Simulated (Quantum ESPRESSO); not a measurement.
## HgS: band-structure run (part 1 of 2)

The run: band-structure run of HgS (Fm-3m, 2 atoms in the cell). Method and program: Kohn-Sham DFT of a periodic cell, PBE, PseudoDojo 0.4.1 SR PBE standard, no spin polarisation (Quantum ESPRESSO 7.5).

The structure derives from a Materials Project entry.

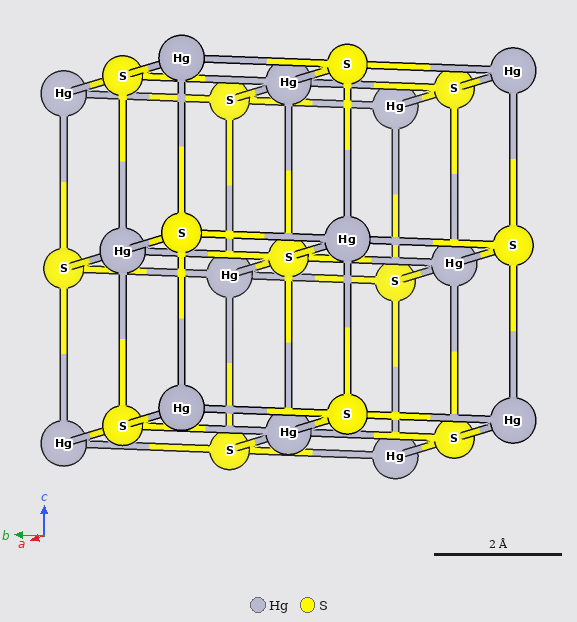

**Figure 1.** The input geometry (ball-and-stick view of the cell 4 times as large as that of the calculation, set on its symmetry axes, seen at an oblique angle). An atom can appear more than once, as a periodic image.

Summary:

- outcome: converged
- space group (tolerance 0.01 Å): Fm-3m (225)
- electrons treated: 26
- free energy: −4834.2361 eV
- gap on the k-point mesh: none (metallic)
- pressure: −0.75 GPa
- largest force (length of the vector): under 0.001 eV/Å
- hardware: 1 thread of Arm Neoverse V2, 24 GiB of memory available, shared host
- wall time: 57 s
- peak memory: 0.09 GiB

Remarks:

Spin–orbit coupling is left out, which matters for Hg.

Input:
```
&CONTROL
  calculation = 'scf'
  prefix = 'pwscf'
  outdir = './tmp'
  pseudo_dir = './pseudo'
  tprnfor = .true.
  tstress = .true.
  disk_io = 'low'
/
&SYSTEM
  ibrav = 0
  nat = 2
  ntyp = 2
  ecutwfc = 66
  nbnd = 20
  occupations = 'smearing'
  smearing = 'fd'
  degauss = 0.00367493
/
&ELECTRONS
  conv_thr = 4d-10
  electron_maxstep = 120
  mixing_beta = 0.5
/
ATOMIC_SPECIES
Hg   200.5920 Hg.upf
S     32.0600 S.upf
CELL_PARAMETERS angstrom
   0.0000000000    2.7907650000    2.7907650000
   2.7907650000    0.0000000000    2.7907650000
   2.7907650000    2.7907650000    0.0000000000
ATOMIC_POSITIONS crystal
Hg     0.0000000000    0.0000000000    0.0000000000
S      0.5000000000    0.5000000000    0.5000000000
K_POINTS automatic
8 8 8 0 0 0
```

File pp_density.in:
```
&INPUTPP
  prefix = 'pwscf'
  outdir = './tmp'
  filplot = 'density.dat'
  plot_num = 0
/
&PLOT
  nfile = 1
  filepp(1) = 'density.dat'
  iflag = 3
  output_format = 6
  fileout = 'density.cube'
/
```

File pp_potential.in:
```
&INPUTPP
  prefix = 'pwscf'
  outdir = './tmp'
  filplot = 'potential.dat'
  plot_num = 11
/
&PLOT
  nfile = 1
  filepp(1) = 'potential.dat'
  iflag = 3
  output_format = 6
  fileout = 'potential.cube'
/
```

File pp_elf.in:
```
&INPUTPP
  prefix = 'pwscf'
  outdir = './tmp'
  filplot = 'elf.dat'
  plot_num = 8
/
&PLOT
  nfile = 1
  filepp(1) = 'elf.dat'
  iflag = 3
  output_format = 6
  fileout = 'elf.cube'
/
```

File bands.in:
```
&CONTROL
  calculation = 'bands'
  prefix = 'pwscf'
  outdir = './tmp'
  pseudo_dir = './pseudo'
  disk_io = 'low'
  verbosity = 'high'
/
&SYSTEM
  ibrav = 0
  nat = 2
  ntyp = 2
  ecutwfc = 66
  nbnd = 20
  occupations = 'smearing'
  smearing = 'fd'
  degauss = 0.00367493
/
&ELECTRONS
  conv_thr = 1d-08
  electron_maxstep = 120
  mixing_beta = 0.5
  diago_full_acc = .true.
  startingwfc = 'random'
/
ATOMIC_SPECIES
Hg   200.5920 Hg.upf
S     32.0600 S.upf
CELL_PARAMETERS angstrom
   0.0000000000    2.7907650000    2.7907650000
   2.7907650000    0.0000000000    2.7907650000
   2.7907650000    2.7907650000    0.0000000000
ATOMIC_POSITIONS crystal
Hg     0.0000000000    0.0000000000    0.0000000000
S      0.5000000000    0.5000000000    0.5000000000
K_POINTS crystal
60
 0.0000000000  0.0000000000  0.0000000000 1
 0.0625000000  0.0000000000  0.0625000000 1
 0.1250000000  0.0000000000  0.1250000000 1
 0.1875000000  0.0000000000  0.1875000000 1
 0.2500000000  0.0000000000  0.2500000000 1
 0.3125000000  0.0000000000  0.3125000000 1
 0.3750000000  0.0000000000  0.3750000000 1
 0.4375000000  0.0000000000  0.4375000000 1
 0.5000000000  0.0000000000  0.5000000000 1
 0.5000000000  0.0625000000  0.5625000000 1
 0.5000000000  0.1250000000  0.6250000000 1
 0.5000000000  0.1875000000  0.6875000000 1
 0.5000000000  0.2500000000  0.7500000000 1
 0.4375000000  0.3125000000  0.7500000000 1
 0.3750000000  0.3750000000  0.7500000000 1
 0.3375000000  0.3375000000  0.6750000000 1
 0.3000000000  0.3000000000  0.6000000000 1
 0.2625000000  0.2625000000  0.5250000000 1
 0.2250000000  0.2250000000  0.4500000000 1
 0.1875000000  0.1875000000  0.3750000000 1
 0.1500000000  0.1500000000  0.3000000000 1
 0.1125000000  0.1125000000  0.2250000000 1
 0.0750000000  0.0750000000  0.1500000000 1
 0.0375000000  0.0375000000  0.0750000000 1
 0.0000000000  0.0000000000  0.0000000000 1
 0.0625000000  0.0625000000  0.0625000000 1
 0.1250000000  0.1250000000  0.1250000000 1
 0.1875000000  0.1875000000  0.1875000000 1
 0.2500000000  0.2500000000  0.2500000000 1
 0.3125000000  0.3125000000  0.3125000000 1
 0.3750000000  0.3750000000  0.3750000000 1
 0.4375000000  0.4375000000  0.4375000000 1
 0.5000000000  0.5000000000  0.5000000000 1
 0.5250000000  0.4500000000  0.5250000000 1
 0.5500000000  0.4000000000  0.5500000000 1
 0.5750000000  0.3500000000  0.5750000000 1
 0.6000000000  0.3000000000  0.6000000000 1
 0.6250000000  0.2500000000  0.6250000000 1
 0.5833333333  0.2500000000  0.6666666667 1
 0.5416666667  0.2500000000  0.7083333333 1
 0.5000000000  0.2500000000  0.7500000000 1
 0.5000000000  0.2857142857  0.7142857143 1
 0.5000000000  0.3214285714  0.6785714286 1
 0.5000000000  0.3571428571  0.6428571429 1
 0.5000000000  0.3928571429  0.6071428571 1
 0.5000000000  0.4285714286  0.5714285714 1
 0.5000000000  0.4642857143  0.5357142857 1
 0.5000000000  0.5000000000  0.5000000000 1
 0.4821428571  0.4821428571  0.5357142857 1
 0.4642857143  0.4642857143  0.5714285714 1
 0.4464285714  0.4464285714  0.6071428571 1
 0.4285714286  0.4285714286  0.6428571429 1
 0.4107142857  0.4107142857  0.6785714286 1
 0.3928571429  0.3928571429  0.7142857143 1
 0.3750000000  0.3750000000  0.7500000000 1
 0.6250000000  0.2500000000  0.6250000000 1
 0.5937500000  0.1875000000  0.5937500000 1
 0.5625000000  0.1250000000  0.5625000000 1
 0.5312500000  0.0625000000  0.5312500000 1
 0.5000000000  0.0000000000  0.5000000000 1
```

Launched with:
```bash
OMP_NUM_THREADS=1 pw.x -in pw.in > pw.out
OMP_NUM_THREADS=1 pp.x -in pp_density.in > pp_density.out
OMP_NUM_THREADS=1 pp.x -in pp_potential.in > pp_potential.out
OMP_NUM_THREADS=1 pp.x -in pp_elf.in > pp_elf.out
OMP_NUM_THREADS=1 pw.x -in bands.in > bands.out
```

Log:
```
This program is part of the open-source Quantum ESPRESSO suite
     for quantum simulation of materials; please cite
         "P. Giannozzi et al., J. Phys.:Condens. Matter 21 395502 (2009);
         "P. Giannozzi et al., J. Phys.:Condens. Matter 29 465901 (2017);
         "P. Giannozzi et al., J. Chem. Phys. 152 154105 (2020);
          URL
     in publications or presentations arising from this work. More details at

     Message from routine setup:
     using ibrav=0 with symmetry is DISCOURAGED, use correct ibrav instead

     G-vector sticks info
     --------------------
     sticks:   dense  smooth     PW     G-vecs:    dense   smooth      PW
     Sum        1015    1015    301                21187    21187    3479

     Using Slab Decomposition

     bravais-lattice index     =            0
     lattice parameter (alat)  =       7.4583  a.u.
     unit-cell volume          =     293.3570 (a.u.)^3
     number of atoms/cell      =            2
     number of atomic types    =            2
     number of electrons       =        26.00
     number of Kohn-Sham states=           20
     kinetic-energy cutoff     =      66.0000  Ry
     charge density cutoff     =     264.0000  Ry
     scf convergence threshold =      4.0E-10
     mixing beta               =       0.5000
     number of iterations used =            8  plain     mixing
     Exchange-correlation= PBE
                           (   1   4   3   4   0   0   0)

     celldm(1)=   7.458253  celldm(2)=   0.000000  celldm(3)=   0.000000
     celldm(4)=   0.000000  celldm(5)=   0.000000  celldm(6)=   0.000000

     crystal axes: (cart. coord. in units of alat)
               a(1) = (   0.000000   0.707107   0.707107 )
               a(2) = (   0.707107   0.000000   0.707107 )
               a(3) = (   0.707107   0.707107   0.000000 )

     reciprocal axes: (cart. coord. in units 2 pi/alat)
               b(1) = ( -0.707107  0.707107  0.707107 )
               b(2) = (  0.707107 -0.707107  0.707107 )
               b(3) = (  0.707107  0.707107 -0.707107 )

     PseudoPot. # 1 for Hg read from file:
     Hg.upf
     Pseudo is Norm-conserving + core correction, Zval = 20.0
     Generated using ONCVPSP code by D. R. Hamann
     Using radial grid of 1262 points,  7 beta functions with:
                l(1) =   0
                l(2) =   0
                l(3) =   1
                l(4) =   1
                l(5) =   2
                l(6) =   2
                l(7) =   3

     PseudoPot. # 2 for S  read from file:
     S.upf
     Pseudo is Norm-conserving + core correction, Zval =  6.0
     Generated using ONCVPSP code by D. R. Hamann
     Using radial grid of 1146 points,  6 beta functions with:
                l(1) =   0
                l(2) =   0
                l(3) =   1
                l(4) =   1
                l(5) =   2
                l(6) =   2

     atomic species   valence    mass     pseudopotential
     Hg               20.00   200.59200     Hg( 1.00)
     S                 6.00    32.06000     S ( 1.00)

     48 Sym. Ops., with inversion, found

   Cartesian axes

     site n.     atom                  positions (alat units)
         1        Hg     tau(   1) = (   0.0000000   0.0000000   0.0000000  )
         2        S      tau(   2) = (   0.7071068   0.7071068   0.7071068  )

     number of k points=    29  Fermi-Dirac smearing, width (Ry)=  0.0037
                       cart. coord. in units 2pi/alat
        k(    1) = (   0.0000000   0.0000000   0.0000000), wk =   0.0039062
        k(    2) = (   0.0883883   0.0883883  -0.0883883), wk =   0.0312500
        k(    3) = (   0.1767767   0.1767767  -0.1767767), wk =   0.0312500
        k(    4) = (   0.2651650   0.2651650  -0.2651650), wk =   0.0312500
        k(    5) = (  -0.3535534  -0.3535534   0.3535534), wk =   0.0156250
        k(    6) = (   0.1767767   0.0000000   0.0000000), wk =   0.0234375
        k(    7) = (   0.2651650   0.0883883  -0.0883883), wk =   0.0937500
        k(    8) = (   0.3535534   0.1767767  -0.1767767), wk =   0.0937500
        k(    9) = (  -0.2651650  -0.4419417   0.4419417), wk =   0.0937500
        k(   10) = (  -0.1767767  -0.3535534   0.3535534), wk =   0.0937500
        k(   11) = (  -0.0883883  -0.2651650   0.2651650), wk =   0.0937500
        k(   12) = (   0.0000000  -0.1767767   0.1767767), wk =   0.0468750
        k(   13) = (   0.3535534   0.0000000   0.0000000), wk =   0.0234375
        k(   14) = (   0.4419417   0.0883883  -0.0883883), wk =   0.0937500
        k(   15) = (  -0.1767767  -0.5303301   0.5303301), wk =   0.0937500
        k(   16) = (  -0.0883883  -0.4419417   0.4419417), wk =   0.0937500
        k(   17) = (   0.0000000  -0.3535534   0.3535534), wk =   0.0468750
        k(   18) = (   0.5303301  -0.0000000   0.0000000), wk =   0.0234375
        k(   19) = (  -0.0883883  -0.6187184   0.6187184), wk =   0.0937500
        k(   20) = (   0.0000000  -0.5303301   0.5303301), wk =   0.0468750
        k(   21) = (  -0.7071068   0.0000000   0.0000000), wk =   0.0117188
        k(   22) = (   0.3535534   0.1767767   0.0000000), wk =   0.0937500
        k(   23) = (  -0.2651650  -0.4419417   0.6187184), wk =   0.1875000
        k(   24) = (  -0.1767767  -0.3535534   0.5303301), wk =   0.0937500
        k(   25) = (  -0.1767767  -0.5303301   0.7071068), wk =   0.0937500
        k(   26) = (  -0.0883883  -0.4419417   0.6187184), wk =   0.1875000
        k(   27) = (   0.0000000  -0.3535534   0.5303301), wk =   0.0937500
        k(   28) = (  -0.7071068   0.1767767  -0.0000000), wk =   0.0468750
        k(   29) = (  -0.7071068   0.3535534   0.0000000), wk =   0.0234375

     Dense  grid:    21187 G-vectors     FFT dimensions: (  40,  40,  40)

     Initial potential from superposition of free atoms

     starting charge      25.9999, renormalised to      26.0000
     Starting wfcs are   14 randomized atomic wfcs +    6 random wfcs

     Self-consistent Calculation

     iteration #  1     ecut=    66.00 Ry     beta= 0.50
     Davidson diagonalization with overlap
     ethr =  1.00E-02,  avg # of iterations =  6.5

     Threshold (ethr) on eigenvalues was too large:
     Diagonalizing with lowered threshold

     Davidson diagonalization with overlap
     ethr =  4.40E-04,  avg # of iterations =  2.3

     total energy              =    -355.27095104 Ry
     estimated scf accuracy    <       0.11396647 Ry

     iteration #  2     ecut=    66.00 Ry     beta= 0.50
     Davidson diagonalization with overlap
     ethr =  4.38E-04,  avg # of iterations =  2.2

     total energy              =    -355.30595987 Ry
     estimated scf accuracy    <       0.02137973 Ry

     iteration #  3     ecut=    66.00 Ry     beta= 0.50
     Davidson diagonalization with overlap
     ethr =  8.22E-05,  avg # of iterations =  2.8

     total energy              =    -355.30970962 Ry
     estimated scf accuracy    <       0.00083819 Ry

     iteration #  4     ecut=    66.00 Ry     beta= 0.50
     Davidson diagonalization with overlap
     ethr =  3.22E-06,  avg # of iterations =  4.8

     total energy              =    -355.30979507 Ry
     estimated scf accuracy    <       0.00003834 Ry

     iteration #  5     ecut=    66.00 Ry     beta= 0.50
     Davidson diagonalization with overlap
     ethr =  1.47E-07,  avg # of iterations =  2.0

     total energy              =    -355.30980245 Ry
     estimated scf accuracy    <       0.00000213 Ry

     iteration #  6     ecut=    66.00 Ry     beta= 0.50
     Davidson diagonalization with overlap
     ethr =  8.20E-09,  avg # of iterations =  2.0

     total energy              =    -355.30980270 Ry
     estimated scf accuracy    <       0.00000009 Ry

     iteration #  7     ecut=    66.00 Ry     beta= 0.50
     Davidson diagonalization with overlap
     ethr =  3.53E-10,  avg # of iterations =  2.1

     total energy              =    -355.30980273 Ry
     estimated scf accuracy    <          9.9E-09 Ry

     iteration #  8     ecut=    66.00 Ry     beta= 0.50
     Davidson diagonalization with overlap
     ethr =  3.80E-11,  avg # of iterations =  2.1

     End of self-consistent calculation

          k = 0.0000 0.0000 0.0000 (  2685 PWs)   bands (ev):

  -104.0433 -52.3726 -52.3726 -52.3726  -2.8898   4.1093   4.1093   4.1093
     4.1140   4.1140   9.0223   9.0223   9.0223   9.3716  19.8070  19.8070
    19.8070  21.0576  21.2041  21.2041

          k = 0.0884 0.0884-0.0884 (  2691 PWs)   bands (ev):

  -104.0433 -52.3728 -52.3726 -52.3726  -2.7584   4.0175   4.0175   4.0707
     4.1550   4.1550   7.5538   9.2094   9.2094  10.9073  18.1888  19.1542
    19.1542  20.6071  20.6071  20.8257

          k = 0.1768 0.1768-0.1768 (  2656 PWs)   bands (ev):

  -104.0433 -52.3734 -52.3727 -52.3727  -2.4064   3.8062   3.8062   3.8873
     4.2665   4.2665   6.2645   9.6652   9.6652  12.3980  16.3373  17.5652
    17.5652  20.7422  21.0474  21.0474

          k = 0.2652 0.2652-0.2652 (  2659 PWs)   bands (ev):
```
